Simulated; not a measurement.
# Calculations on InGaAs2

Part 1: Relaxation

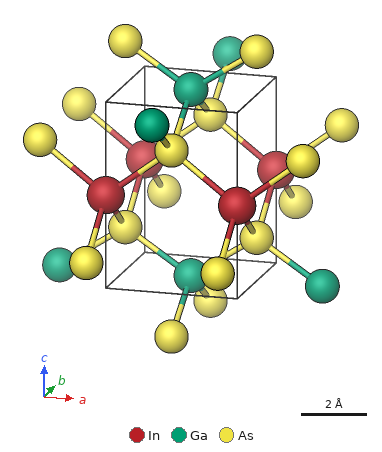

Starting structure of crystalline InGaAs2 (set up in P-4m2). Style: ball-and-stick. Shown: the cell of the calculation, slightly off an axis.

These are results of an electronic-structure code, DFT PBE, scalar-relativistic, plane waves, PAW, not measurements.

Input file:
```yaml
crystal:
  lattice:
    - [4.2250012014, 0.0, 0.0]
    - [0.0, 4.2250012014, 0.0]
    - [0.0, 0.0, 5.962148]
  atoms:
    - { symbol: In, position: [0.0, 0.0, 0.5] }
    - { symbol: Ga, position: [0.5, 0.5, 0.0] }
    - { symbol: As, position: [0.5, 0.0, 0.768475] }
    - { symbol: As, position: [0.0, 0.5, 0.231525] }
basis:
  ecutwfc: 420
kpoints:
  mp_grid: { grid: [10, 10, 8] }
hamiltonian:
  xc: pbe
scf:
  occupations: { method: gaussian, width: 0.1 }
output:
  forces: true
  stress: true
  eigenvalues: true
  write_density: true
  write_potential: true
  elf: true
  volumetric_format: npy
relax:
  adjacent_minimum: "off"
  f_tol: 0.005
  max_steps: 80
  cell: { stress_tol: 0.05 }
```

Launched with:
```bash
dft run input.yaml --threads 1 --pin off --max-ram 2560MiB --backend cpu --events-out ev --progress --plain --runs-dir out
```

### What does the optimiser find from here?

Over 2 accepted moves (3 points after the start) the energy falls by 0.3 meV per atom. Largest force component: 0.055 eV/Å at the start, 0.004 eV/Å at the end. Pressure: −0.05 GPa at the start and 0.00 GPa at the end. At 1 point the geometry stayed and the basis and grid were re-selected for the new cell (energy shift of less than 0.05 meV per atom at most each time). The largest moves relative to the cell, 0.005 Å, are those of As3 and As4. As3 goes along +c. In and Ga stay in place. Cell: a = b 4.225 → 4.209 Å (−0.4 %), c 5.962 → 6.000 Å (+0.6 %). Volume −0.1 %. Some distances before and after: Ga2–As3 2.524 → 2.519 Å. The space group stays P-4m2 (No. 115). Cost: 2.4 min on 1 thread of Oxide Virtual Turin-like Processor (Zen 5), with other jobs on the host, peak memory 0.62 GiB.

History of the run:

```
step  E − E(0), meV/atom  largest force component, eV/Å  pressure, GPa  volume, Å³/atom                      note
   0                0.00                         0.0546          -0.05           26.607                          
   1               -0.27                         0.0310          -0.08           26.607                          
   2               -0.31                         0.0040           0.00           26.573                          
   3               -0.30                         0.0040           0.00           26.573  same geometry, new basis
```

Part 2: Relaxation

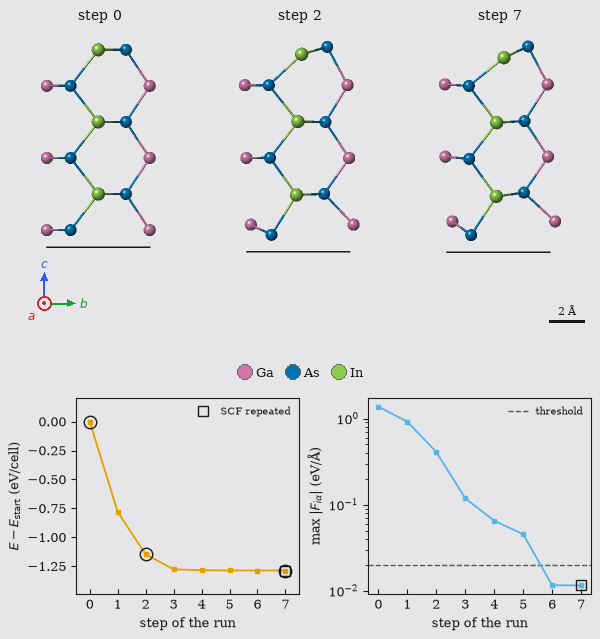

Frames of a relaxation of a slab of composition InGaAs2 (cut from the P-4m2 phase), marked on the history of the run. The picture is a ball-and-stick view of the 2 × 1 repeat of the cell, outlined in the plane, without the vacuum, seen along the a axis.

Case: (1 0 0) slab, atoms relaxed. The slab is the (1 0 0) face of InGaAs2.

These are results of DFT PBE, scalar-relativistic, plane waves, PAW, not measurements. Set-up: plane-wave cutoff 420 eV; k-point mesh 8 × 6 × 1; occupations gaussian; smearing width 0.1 eV; no spin polarisation; dipole correction; atoms relaxed in a fixed cell; force threshold 0.02 eV/Å; at most 60 steps.

What happens along the run?

Answer. The atom that moves furthest relative to the layer's centre is a Ga atom (0.60 Å at 32° to the normal (+c side)). By element the largest moves are Ga 0.60 Å, In 0.57 Å, As 0.30 Å. The lattice vectors keep their values. Some distances before and after: As–In 2.653 → 2.699 Å, As–Ga 2.519 → 2.476 Å, As–In 2.653 → 2.618 Å, As–Ga 2.519 → 2.497 Å. Among the angles between lasting bonds that change: Ga–As–In 109.6° → 88.3°, Ga–As–In 109.6° → 91.3°, As–Ga–As 107.6° → 122.6°. The energy falls by 1.287 eV per cell of the calculation in 6 accepted moves (7 points after the start). The largest force component goes from 1.4 to 0.012 eV/Å. 1 step only repeated the SCF at the same geometry. From step 0 to 2: a Ga atom moves most (0.39 Å), energy −1.147 eV per cell of the calculation. From step 2 to 7: an In atom moves most (0.24 Å), energy −0.140 eV per cell of the calculation.

| step | E − E(0), meV/atom | largest force component, eV/Å | note |
| --- | --- | --- | --- |
| 0 | 0.00 | 1.3723 |  |
| 1 | -65.12 | 0.9211 |  |
| 2 | -95.62 | 0.4090 |  |
| 3 | -106.38 | 0.1187 |  |
| 4 | -107.07 | 0.0650 |  |
| 5 | -107.21 | 0.0453 |  |
| 6 | -107.26 | 0.0116 |  |
| 7 | -107.26 | 0.0115 | same geometry, SCF repeated |

Part 3: A change

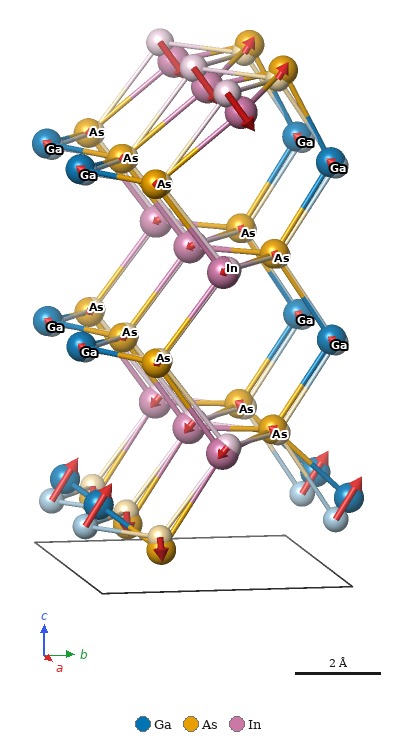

A (1 0 0) slab of InGaAs₂ as cut from the relaxed bulk, drawn pale, and a changed version of it, drawn solid. The red arrows show how the atoms are displaced, magnified 2 times. A ball-and-stick model of the 2 × 1 repeat of the cell, outlined in the plane, without the vacuum, seen slightly off an axis.

Level of theory: DFT PBE, scalar-relativistic, plane waves, PAW. Set-up: plane-wave cutoff 420 eV; occupations gaussian; smearing width 0.1 eV; no spin polarisation. The k-mesh is chosen for each cell (8×6×8, 8×6×1).

Describe the change and its computed effect.

The atoms of the slab are relaxed at the bulk's in-plane cell. The surface energy (mean of the two faces) falls from 0.89 to 0.48 J/m². The top spacing, between the InAs and GaAs planes, goes from 2.10 to 1.93 Å (−8.1 %), the bottom one (GaAs to InAs) from 2.10 to 1.97 Å (−6.5 %). The top plane rumples by 0.66 Å. The cell doesn't change. The atom that moves furthest relative to the layer's centre is a Ga atom (0.60 Å at 32° to the normal (+c side)). Largest moves by element: Ga 0.60 Å, In 0.57 Å, As 0.30 Å. Among the bonded contacts that change: As–In 2.653 → 2.618 to 2.699 Å, As–Ga 2.519 → 2.476 to 2.533 Å.
